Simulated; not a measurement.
MgO

Input file:

```
crystal:
  lattice:
    - [3.2208810815, 0.0, 0.0]
    - [-1.6104405408, 2.7893648391, 0.0]
    - [0.0, 0.0, 4.8939034044]
  atoms:
    - { symbol: Mg, position: [0.3383149138, 0.6666666667, 0.0036583441] }
    - { symbol: Mg, position: [0.6716482471, 0.3333333333, 0.5036583441] }
    - { symbol: O, position: [0.3257655283, 0.6666666667, 0.4009416559] }
    - { symbol: O, position: [0.6590988617, 0.3333333333, 0.9009416559] }
basis:
  ecutwfc: 520.0
kpoints:
  mp_grid: { grid: [9, 9, 6] }
hamiltonian:
  xc: pbesol
  pseudopotentials: { kind: paw, paw: { folder: soft_1 } }
scf:
  occupations: { method: gaussian, width: 0.05 }
output:
  forces: true
  stress: true
  eigenvalues: true
  write_density: true
  write_potential: true
  elf: true
  volumetric_format: npy
```

Run with:

```sh
dft run input.yaml --threads 1 --pin off --max-ram 2048MiB --backend cpu --events-out ev --progress --plain --runs-dir out
```

Below, planes, directions and counts refer to the conventional cell (a = 3.22 Å, b = 5.58 Å, c = 4.89 Å, α = 90.00°, β = 90.00°, γ = 90.00°).

Space group Cc; a structure from a database of computed crystals, not necessarily the ambient phase; changed on purpose from its base cell (mode 11 frozen in at -0.025 Å, equal normal strain along x, y and z -0.0250); not relaxed (largest force 0.5 eV/Å); computed pressure about 11 GPa in this cell; PAW files of the earlier set (soft_1).

Computed with DFT PBEsol, scalar-relativistic, plane waves, PAW.

In a PAW calculation such maps are meaningful between the atoms, not at the nuclei.

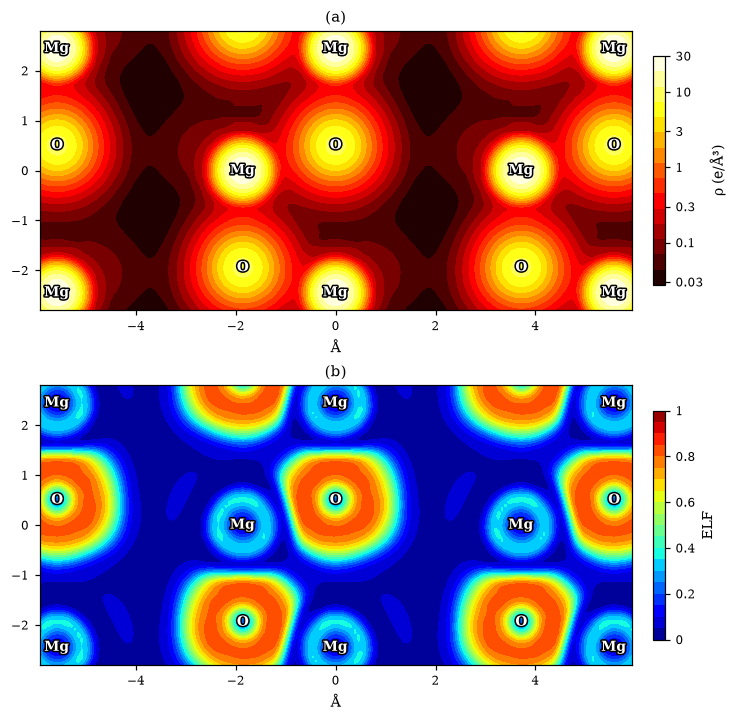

Figure 1. (a) valence electron density; (b) ELF on the (100) plane of the conventional cell.

Read the bonding off the picture.

Answer.
- The plane passes through Mg and O nuclei.
- Mg–O (1.94 Å): the density is about 0.48 e/Å³ at the midpoint; the ELF peaks at about 0.85 in the valence shell of O, 0.7 Å from its nucleus, and is about 0.35 at the midpoint; a closed-shell, largely ionic contact.
- Between the atoms the lowest density in this plane is 0.03 e/Å³.

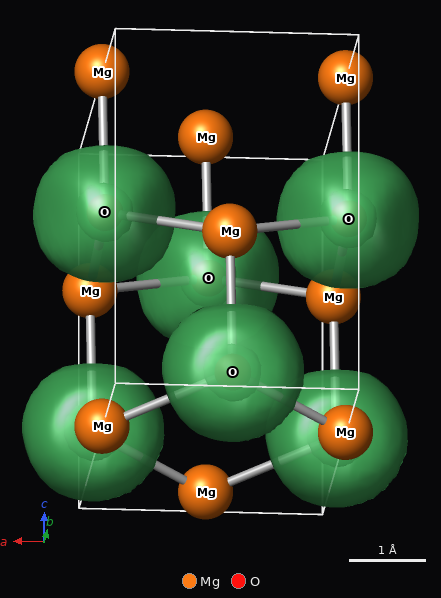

Figure 2. Isosurface of the electron localisation function at 0.7 (green), seen at an oblique angle. Core shells and regions of very low density are left out. Sticks mark near contacts.

What do the ELF domains correspond to?

Answer. At this value the surface marks out four regions wrapped around O (the valence shell of each), counted in one cell of 8 atoms. Regions shared between cells count once. Along the contacts the grid gives the following. Mg–O (1.89 Å): the ELF peaks at about 0.85 in the valence shell of O, 0.7 Å from its nucleus, and is about 0.35 at the midpoint (an ionic contact with no shared pair).

Does the calculation make it a metal, or give it a gap?

Answer. It is gapped, with a Kohn–Sham gap of 3.8 eV at the computed k-points (the band edges may lie off the mesh, which would make the gap smaller).

Time and hardware: the PBEsol single point behind this (4 atoms in its input) took 19 s of wall time on one thread of Intel Xeon Platinum 8259CL (Skylake/Cascade Lake), with a peak memory of 0.47 GiB. The host was shared, so the time is rough. The program was a development build.
